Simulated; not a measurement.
System: HfO₂, space group P4_2/nmc (No. 137).

Starting cell:
```
CELL_PARAMETERS angstrom
-3.57682 0.00000 0.00000
0.00000 -3.57682 0.00000
0.00000 0.00000 10.40535
ATOMIC_POSITIONS crystal
Hf 0.50000 0.50000 0.95095
Hf 0.50000 0.50000 0.45095
Hf 0.00000 0.00000 0.70095
Hf 0.00000 0.00000 0.20095
O 0.00000 0.50000 0.04903
O 0.00000 0.50000 0.54903
O 0.50000 0.00000 0.10287
O 0.50000 0.00000 0.60287
O 0.50000 0.00000 0.85287
O 0.50000 0.00000 0.35287
O 0.00000 0.50000 0.79903
O 0.00000 0.50000 0.29903
```

Method: rigid slide of a crystal across a plane by tilting cell vector c, one fault a cell, unrelaxed, by plane-wave density functional theory with PAW datasets, free energies less that of the undisturbed cell; scalar-relativistic. Level: r2SCAN, no spin polarisation.

```
          setting                                       value
      wave cutoff                                      500 eV
           k mesh                                       6×6×3
      occupations                                    Gaussian
   smearing width                                     0.05 eV
          k shift                      (0, 0, 0) (mesh steps)
            start                                     relaxed
height of the cut               0 (fraction of cell vector c)
      slip vector  (0, 1) (multiples of cell vectors a and b)
```

The points at slip 0.6, 0.7, 0.8 and 0.9 follow from computed ones by symmetry.

Describe the result: the fault energy and shear traction against slip. The slip takes the values 0.0, 0.1, 0.2, 0.3, 0.4, 0.5, 0.6, 0.7, 0.8, 0.9.

The highest fault energy among the points, a lower bound to the barrier to rigid slip along this vector, is 6730 mJ/m² at slip 0.5; no local minimum, hence no metastable fault, shows among the points. The shear traction goes from 0 GPa at slip 0.0 to −8 GPa at 0.9, not monotonically, with a high of 71 GPa at 0.3 and a low of −71 GPa at 0.7. The spacing at cut is 1.02 Å.

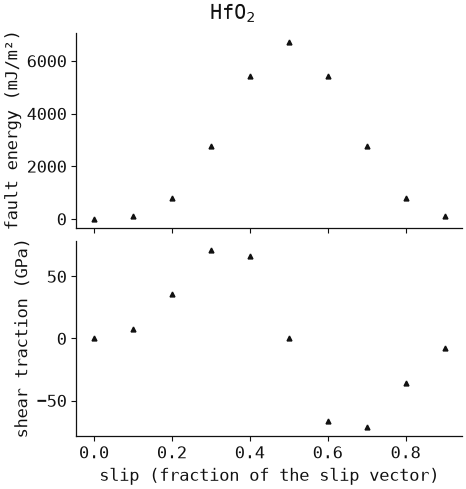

Limits of the calculation: atoms far too close at some points of the scan; odd k mesh can miss points on the zone edge.

Cost: 6 of the runs behind this (r2SCAN single point; inputs of 12 atoms) took 16 to 53 s of wall time each (median 39 s), on 2 threads of virtual AMD Turin (Zen 5). Launch command: `dft run input.yaml --threads 2 --pin off --max-ram 5120MiB --backend cpu --events-out ev --progress --plain --runs-dir out`. The hosts were shared with other jobs. The program was a development build.
